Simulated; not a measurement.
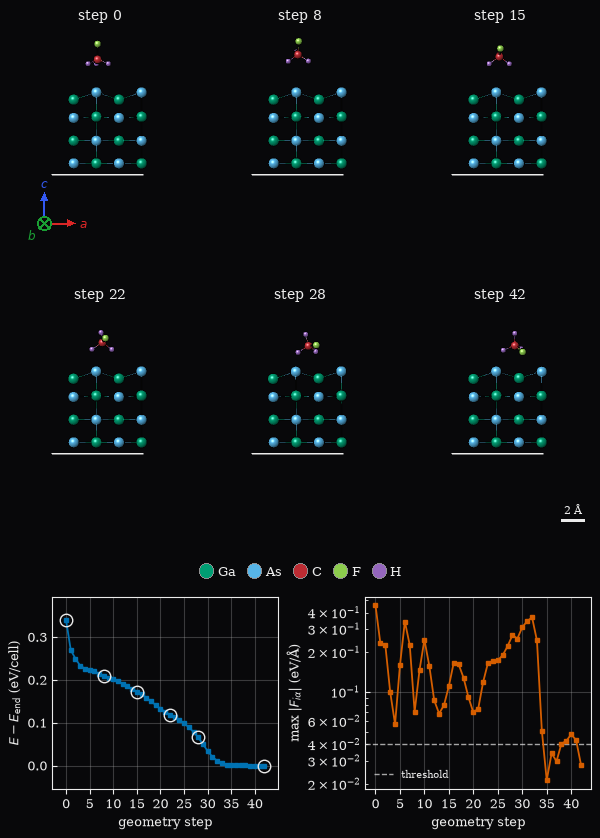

Frames of a constrained relaxation of a slab of composition Ga8As8H3CF (cut from the F-43m phase), marked on the history of the run. A ball-and-stick model of the cell of the calculation, outlined in the plane, without the vacuum (origin shifted), seen along the b axis.

Case: 1 CH3F a cell, inverted, over a top As site. The slab is the (1 1 0) face of GaAs with CH3F on it. 8 atoms are held fixed.

Level of theory: DFT PBE+D3(BJ), scalar-relativistic, plane waves, PAW. Settings: plane-wave cutoff 420 eV; k-point mesh 2 × 3 × 1; occupations gaussian; smearing width 0.05 eV; no spin polarisation; dipole correction; atoms relaxed in a fixed cell; force threshold 0.04 eV/Å; at most 100 steps.

### Describe the path.

Over 42 geometry steps the energy falls by 0.340 eV per cell of the calculation. The largest force component left free by the constraints goes from 0.45 to 0.028 eV/Å. The atom that moves furthest is the F atom (4.15 Å at 51° to the normal (−c side)). Largest moves by element: F 4.15 Å, H 3.06 Å, C 2.08 Å, Ga 0.07 Å, As 0.05 Å. The lattice vectors keep their values. Near-neighbour distances that change, for instance: C–F 1.381 → 1.419 Å, As–Ga 2.483 → 2.468 Å, C–H 1.109 → 1.096 Å, As–Ga 2.439 → 2.429 Å. Among the angles between lasting bonds that change: As–Ga–As 123.4° → 121.1°, F–C–H 109.5° → 107.4°. The run took 10 min on 4 threads of Intel(R) Xeon(R) 6975P-C (Granite Rapids) (shared host), peak memory 2.9 GiB. From step 0 to 8: an H atom moves most (1.07 Å), energy −0.130 eV per cell of the calculation. From step 8 to 15: the F atom moves most (1.28 Å), energy −37.0 meV per cell of the calculation. From step 15 to 22: the F atom moves most (1.33 Å), energy −53.7 meV per cell of the calculation. From step 22 to 28: the F atom moves most (1.15 Å), energy −53.4 meV per cell of the calculation. From step 28 to 42: the F atom moves most (0.92 Å), energy −65.8 meV per cell of the calculation.

```
step  E − E(0), meV/atom  largest force component, eV/Å
   0                0.00                         0.4525
   1               -3.34                         0.2331
   2               -4.29                         0.2283
   3               -5.08                         0.1000
   4               -5.39                         0.0570
   5               -5.59                         0.1593
   6               -5.69                         0.3420
   7               -5.96                         0.2268
   8               -6.19                         0.0707
   9               -6.40                         0.1469
  10               -6.53                         0.2488
  12               -7.09                         0.0863
  13               -7.38                         0.0685
  15               -7.95                         0.1108
  17               -8.62                         0.1617
  18               -9.03                         0.1280
  20               -9.84                         0.0700
  22              -10.51                         0.1188
  23              -10.78                         0.1665
  25              -11.47                         0.1737
  27              -12.43                         0.2223
  29              -13.79                         0.2536
  30              -14.56                         0.3100
  32              -15.63                         0.3679
  34              -16.08                         0.0509
  35              -16.12                         0.0214
  37              -16.14                         0.0297
  39              -16.17                         0.0425
  40              -16.18                         0.0477
  42              -16.18                         0.0281
```

Limits of the set-up: the periodic images lie only 5.7 Å apart, so the values are limited by the cell's size.
